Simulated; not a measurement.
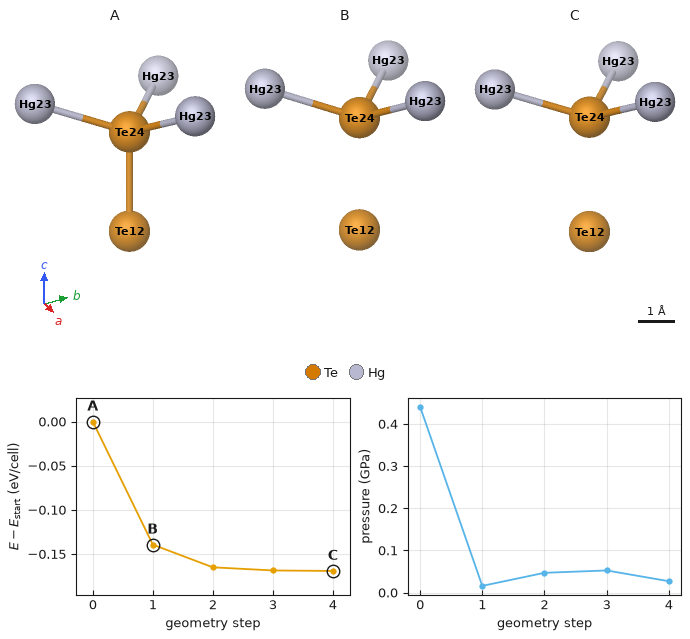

Frames of a relaxation of an interface cell of composition HgTe, marked on the history of the run. A ball-and-stick model of the atoms within 4.2 Å of the atom that moves most (axes of the cell of the calculation), seen slightly off an axis.

Case: symmetric tilt boundary Sigma 3 (1 1 1), mirror between the next planes, shift [0, 0].

All numbers below come from DFT PBE, scalar-relativistic, plane waves, PAW. Settings: plane-wave cutoff 420 eV; k-point mesh 12 × 12 × 1; occupations gaussian; smearing width 0.1 eV; no spin polarisation; cell relaxed at fixed a, b, alpha, beta, gamma; force threshold 0.02 eV/Å; at most 60 steps.

Q: What happens along the run?

A: The run was cut off at its time limit before it had confirmed the relaxation, so the last structure need not be the relaxed one. The energy falls by 0.169 eV per cell of the calculation in 4 geometry steps. The largest force component goes from 0.73 to 0.0074 eV/Å. Pressure: 0.44 GPa at the start and 0.03 GPa at the end. The largest moves relative to the cell, 0.20 Å, are those of Te12 and Te24. Te24 goes along +c. Largest moves by element: Te 0.20 Å, Hg 0.19 Å. Cell: a = b unchanged at 4.704 Å, c 46.092 → 46.504 Å (+0.9 %). Volume +0.9 %. Near-neighbour distances that change, for instance: Te12–Te24 2.873 → 3.309 Å. Cost: 32 min on 2 threads of Intel(R) Xeon(R) Platinum 8259CL CPU @ 2.50GHz (Skylake/Cascade Lake), on a shared host, peak memory 4.3 GiB. From step 0 to 1: Hg atoms move most (0.19 Å), volume +1.0 %, energy −0.139 eV per cell of the calculation. From step 1 to 4: Te atoms move most (0.10 Å), energy −29.8 meV per cell of the calculation.

| step | E − E(0), meV/atom | largest force component, eV/Å | pressure, GPa | volume, Å³/atom |
| --- | --- | --- | --- | --- |
| 0 | 0.00 | 0.7274 | 0.44 | 36.807 |
| 1 | -5.80 | 0.2719 | 0.02 | 37.164 |
| 2 | -6.87 | 0.0694 | 0.05 | 37.108 |
| 3 | -7.02 | 0.0228 | 0.05 | 37.107 |
| 4 | -7.05 | 0.0074 | 0.03 | 37.136 |
